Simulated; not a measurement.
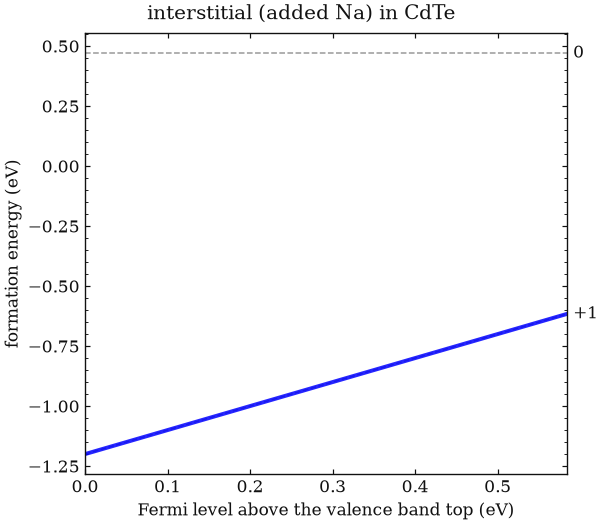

**Figure.** Formation energy of each charge state against the Fermi level for interstitial (added Na) in CdTe. The thick line follows the lowest charge state; the axis spans the host's computed gap.

Of the charges run, +1 is the lowest at every Fermi level in the gap, so no transition level between them lies inside it. Of the charges run, the lowest is +1 at the valence band top, +1 at mid-gap and +1 at the conduction band bottom, 0.58 eV higher. With the Fermi level at mid-gap the formation energy is −0.9 eV against the elements' standard states.

Computed with an electronic-structure code: charge states of a point defect in a periodic supercell, each relaxed, energies over the elements' standard states with the Fermi level at the host's valence band top, point-charge and potential alignment terms added, no band filling term, levels over that top; plane waves with PAW datasets; energies extrapolated to zero smearing. Level: PBE, allowed.

```
                   setting                                               value
   host atoms in supercell                                                  32
               wave cutoff                                              420 eV
                    k mesh                                               2×2×2
               occupations                                            Gaussian
            smearing width                                             0.01 eV
                   k shift                        (0.5, 0.5, 0.5) (mesh steps)
        start displacement                                              0.06 Å
               defect kind                                        interstitial
             added element                                                  Na
              defect place  (0.5, 0.5, 0.5) (fraction of the host cell vector)
                  host gap                                            0.584 eV
static dielectric xx yy zz                                  (12.6, 12.6, 12.6)
```

Cell as given: a = 4.680 Å, b = 4.680 Å, c = 4.680 Å, α = 60.00°, β = 60.00°, γ = 60.00°; 2 atoms.

Keep in mind: charged cell in a neutralising background; coarse k mesh; fractional moment from partly filled bands; narrow smearing for a metal; random start near the defect, other minima possible; small supercell.

Wall times: PBE single point (32 atoms), 12 s; PBE relaxation (2 runs, 33 atoms), 2.3 to 6.7 min each. They ran on 4 threads of Intel Xeon 6975P-C (Granite Rapids). Launch command: `dft run input.yaml --threads 4 --pin off --max-ram 10240MiB --backend cpu --events-out ev --progress --plain --runs-dir out`. Each time covers all that its run computed. The machines were shared with other jobs. The program was a development build.
